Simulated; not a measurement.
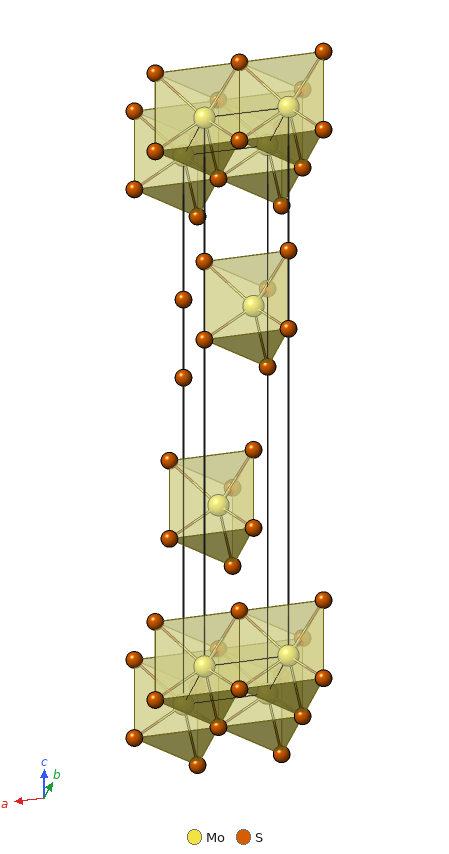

Polyhedral representation of a periodic structure, projected from a general direction. One conventional unit cell is framed, with atoms on its boundary repeated. Some neighbours outside the box are added. Cell: a = 3.153 Å, b = 3.153 Å, c = 22.092 Å, α = 90.00°, β = 90.00°, γ = 120.00°.

Describe the crystal.

The solid is MoS$_{2}$. The lattice is rhombohedral (trigonal R) and the space group R3m (No. 160). Content of the cell: 3 Mo, 6 S (Z = 3). The polyhedra are MoS6 trigonal prisms; they share edges. The Mo atoms are each bonded to six S in a trigonal prismatic arrangement at about 2.4 Å. The coordination shell of S holds three Mo in a trigonal pyramidal arrangement at about 2.4 Å. Not all metal-metal contacts are counted. The bonds build MoS2 layers parallel to (001).

The structure was taken from a structure listed in the Materials Project. The cell was then strained or its atoms displaced on purpose. The atoms were relaxed in a fixed cell with DFT PBE, scalar-relativistic, plane waves, PAW.

The PBE relaxation behind this (9 atoms in its input) took 90 s on one thread of Intel Xeon Platinum 8259CL (Skylake/Cascade Lake), with a peak memory of 0.62 GiB. The host was shared with other jobs. The program was a development build.
